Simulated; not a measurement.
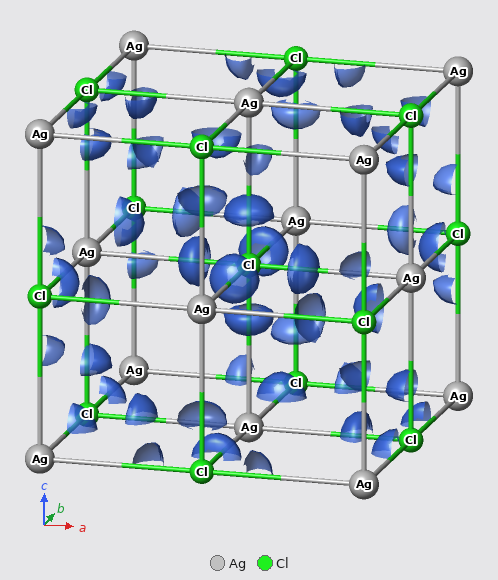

AgCl. Deformation density (self-consistent density less superposed neutral spherical atoms): blue surfaces at +0.03, none at −0.03 e/Å³, in the conventional cell seen slightly off an axis (the regions close to the nuclei are left out). Cores are masked to 0.9 Å (Ag) and 0.7 Å (Cl).

Space group Fm-3m; the calculation finds a residual pressure of about 4 GPa at this fixed cell.

Theory: DFT PBE, scalar-relativistic, plane waves, PAW.

The plotted fields are those of the smooth pseudo-waves, so they aren't physical inside the PAW spheres.

The calculation's input:

```
crystal:
  lattice:
    - [0.0, 2.735, 2.735]
    - [2.735, 0.0, 2.735]
    - [2.735, 2.735, 0.0]
  atoms:
    - { symbol: Ag, position: [0.0, 0.0, 0.0] }
    - { symbol: Cl, position: [0.5, 0.5, 0.5] }
basis:
  ecutwfc: 420
  fft_grid_basis: typed
kpoints:
  mp_grid: { grid: [10, 10, 10] }
hamiltonian:
  xc: pbe
  pseudopotentials: { kind: paw }
scf:
  occupations: { method: gaussian, width: 0.05 }
output:
  forces: true
  stress: true
  eigenvalues: true
  bader: true
  write_density: true
  volumetric_format: npy
  elf: true
```

Launched as:

```sh
dft run input.yaml --threads 1 --pin off --max-ram 3072MiB --backend cpu --events-out ev --progress --plain --runs-dir out
```

The picture shows the conventional cell (a = 5.47 Å, b = 5.47 Å, c = 5.47 Å, α = 90.00°, β = 90.00°, γ = 90.00°).

### What does the deformation density say about the bonding?

Ag–Cl (2.73 Å): Δρ is +0.015 e/Å³ at the midpoint, so little or no bond charge builds up halfway. Over the whole cell, outside the masked cores, the largest gain, 0.04 e/Å³, lies 1.0 Å from a chlorine nucleus, and the largest loss, 0.03 e/Å³, lies 1.0 Å from a silver nucleus. The rearranged charge, half the integral of |Δρ|, is about 0.12 e an atom. Bader charges: Ag +0.57 and Cl −0.57 e.

Cost of the run: 9.3 s on 1 thread of Arm Neoverse V1, with other jobs on the host, peak memory 0.31 GiB.
